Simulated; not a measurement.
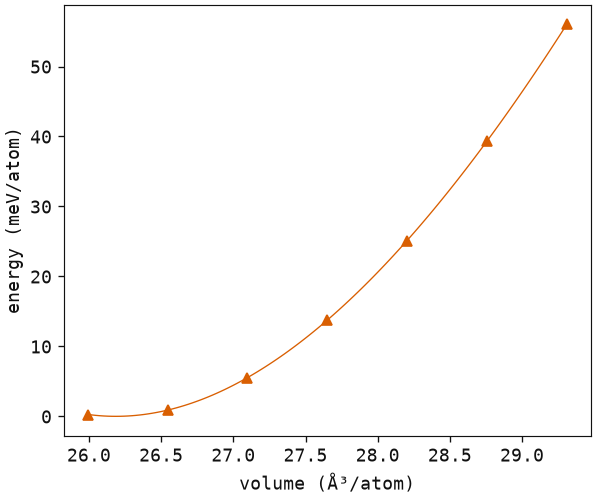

The picture above shows the energy against volume for Sn, space group I4_1/amd (No. 141).

Cell as given: a = 4.455 Å, b = 4.455 Å, c = 4.455 Å, α = 97.40°, β = 97.40°, γ = 137.92°; 2 atoms.

How it was computed, with an electronic-structure code: plane-wave DFT, no spin polarisation; energies at scaled volumes of the given cell, shape and fractions fixed, counted from the fit's minimum, third-order Birch-Murnaghan fit. Level: LDA.

| setting | value |
| --- | --- |
| k mesh | 9×9×9 |
| occupations | Fermi–Dirac |
| smearing width | 0.05 eV |
| potentials | built-in PAW |
| wave cutoff | 420 eV |
| density cutoff | 1680 eV |

This calculation gives: equilibrium volume 26.19 Å³/atom and bulk modulus 59.6 GPa.

Now the level changes from LDA to PBE. What happens?

The equilibrium volume rises from 26.19 to 28.42 Å³/atom (+8.5 %) and the bulk modulus falls from 59.6 to 47.8 GPa (−20 %). As usual, the local density approximation binds more tightly than this gradient-corrected functional.

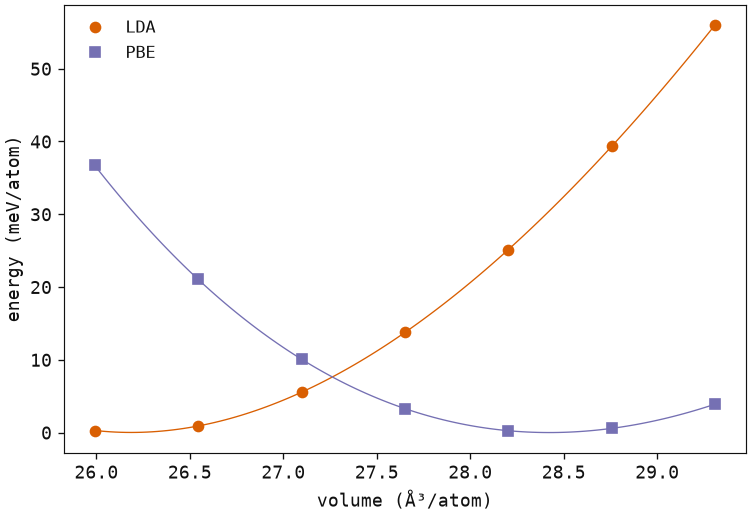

The two results together.

For both, limits of the calculation: the atomic fractions, and in a volume scan the shape, are frozen while scaling, which makes layered, chain and framework solids too stiff.

V0 and the bulk modulus come from third-order Birch–Murnaghan fits.

Wall times with 2 atoms in the input: PBE single point (7 runs), 2 to 2.5 s each; LDA single point (7 runs), 2 to 3 s each; PBE equation of state, 15 s; LDA equation of state, 17 s. They ran on 2 threads of Arm Neoverse V2. The times give a sense of scale, and aren't a controlled comparison. The hosts were shared, and the program was a development build.
